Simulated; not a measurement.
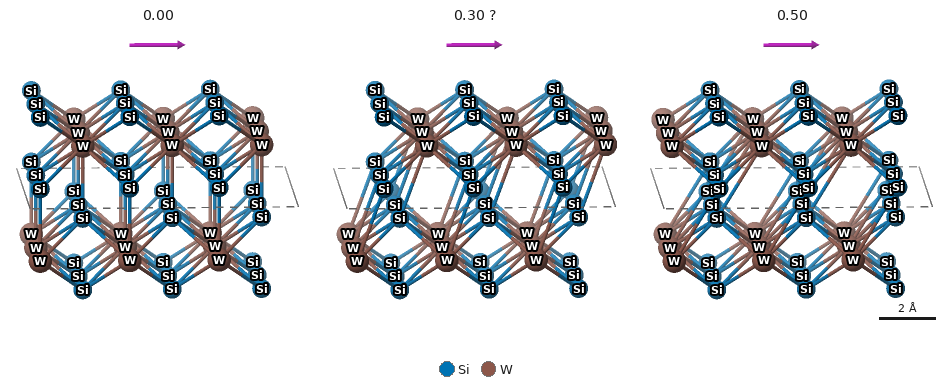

Solid Si2W (I4/mmm): the crystal above a cut along the (0 0 1) plane of the conventional cell (between a plane of Si below and one of Si above, 1.32 Å apart) is slid rigidly by fractions of an in-plane lattice vector 3.20 Å long (a generalised stacking fault). One cut stands in each cell, which starts 15.6 Å high; nothing is relaxed, and the dashed outline marks the cut, the arrow on top the direction of slip. The picture is a ball-and-stick view of the layers on both sides of the cut, seen from the side, nearly along the cut plane.

Computed with an electronic-structure code, DFT PBEsol, scalar-relativistic, plane waves, PAW. (plane-wave cutoff 420 eV; k-point mesh 15 × 15 × 3; occupations gaussian; smearing width 0.15 eV; no spin polarisation). Energies (free energies at the smearing named) are counted from the relaxed crystal.

```json
{"slip (fraction of the lattice vector)": "0.00", "γ (mJ/m²)": "0"}
{"slip (fraction of the lattice vector)": "0.10", "γ (mJ/m²)": "448"}
{"slip (fraction of the lattice vector)": "0.20", "γ (mJ/m²)": "1698"}
{"slip (fraction of the lattice vector)": "0.30", "γ (mJ/m²)": "?"}
{"slip (fraction of the lattice vector)": "0.40", "γ (mJ/m²)": "5062"}
{"slip (fraction of the lattice vector)": "0.50", "γ (mJ/m²)": "5779"}
```

Estimate the missing energy from the other rows, and compare with the calculation.

Answer. A straight line between the two neighbours gives 3380 mJ/m². A cubic through the four nearest rows (0.10, 0.20, 0.40, 0.50) gives, with Lagrange weights, (−0.1667)(448) + (0.6667)(1698) + (0.6667)(5062) + (−0.1667)(5779) = 3469 mJ/m². The calculation gives 3433 mJ/m², so the cubic is 36 mJ/m² too high and the straight line 53 mJ/m² too low, as the curve bends downwards here.

The whole profile:

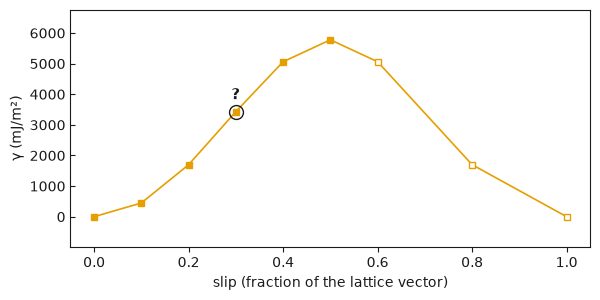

Cost: 6 of the runs behind this (PBEsol single point; inputs of 12 atoms) needed 24 to 65 s of wall time each (median 49 s), on 2 threads of Arm Neoverse V2. Launch command: `dft run input.yaml --threads 2 --pin off --max-ram 5120MiB --backend cpu --events-out ev --progress --plain --runs-dir out`. The hosts were shared, and the program was a development build.
